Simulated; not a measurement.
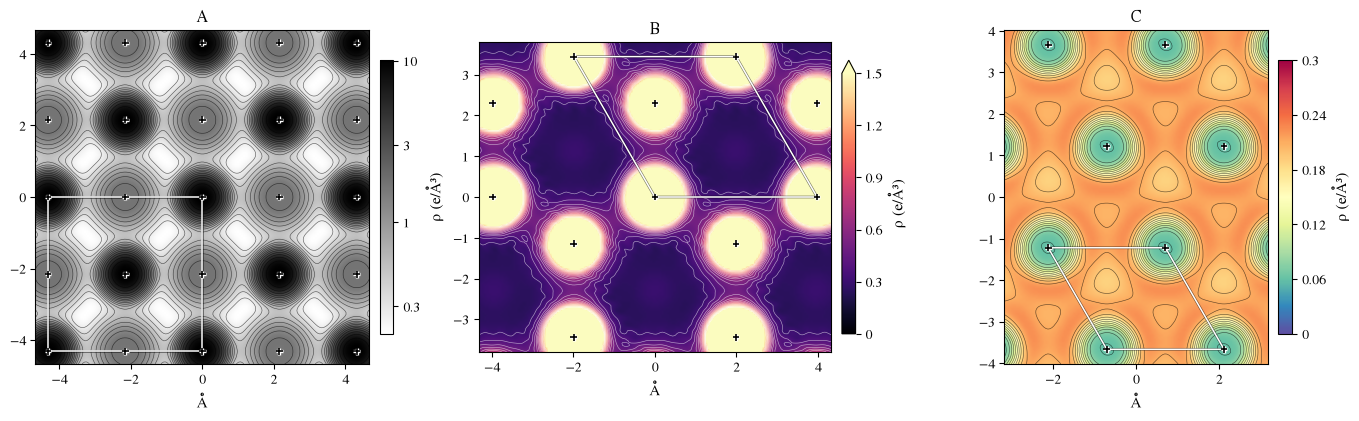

The valence electron density of 3 systems, each on a plane through atoms (crosses mark nuclei in the plane).

Computed with an electronic-structure code, DFT r2SCAN, scalar-relativistic, plane waves, PAW.

System 1: Al, the (001) plane of the conventional cell. Space group P6₃/mmc; a cell that goes back to a database of computed crystals (as listed there, or changed since), not necessarily the ambient phase.

System 2: TiC, the (100) plane of the conventional cell. Space group Fm-3m; a cell that goes back to a database of computed crystals (as listed there, or changed since), not necessarily the ambient phase; computed pressure about 2 GPa in this cell; computed without spin polarisation.

System 3: Ni2Ge, the (001) plane of the conventional cell. Space group P6₃/mmc; a cell that goes back to a database of computed crystals (as listed there, or changed since), not necessarily the ambient phase; computed without spin polarisation.

```
CELL_PARAMETERS angstrom
3.97814 0.00000 0.00000
-1.98907 3.44517 0.00000
0.00000 0.00000 5.03738
ATOMIC_POSITIONS crystal
Ni 0.66667 0.33333 0.25000
Ni 0.33333 0.66667 0.75000
Ni 0.00000 0.00000 0.00000
Ni 0.00000 0.00000 0.50000
Ge 0.66667 0.33333 0.75000
Ge 0.33333 0.66667 0.25000
```

Q: Which map belongs to which system?

A: Panel A is system 2, TiC: the plane holds Ti and C. Ti–C (2.16 Å): ρ at the midpoint is about 0.52 e/Å³. Panel B is system 3, Ni2Ge: the plane holds Ni and Ge. Ni–Ge (2.30 Å): ρ at the midpoint is about 0.51 e/Å³. Panel C is system 1, Al: the plane holds Al. Al–Al (2.82 Å): the density is about 0.21 e/Å³ at the midpoint.

Cost: 3 timed runs behind this (inputs of 2 to 6 atoms) took 41 s to 3.4 min of wall time each, on one thread of Intel Xeon Platinum 8259CL (Skylake/Cascade Lake) or Intel Xeon at 2.5 GHz (Skylake/Cascade Lake). Launch command: `dft run input.yaml --threads 1 --pin off --max-ram 2560MiB --backend cpu --events-out ev --progress --plain --runs-dir out`. The hosts were shared, and the program was a development build.
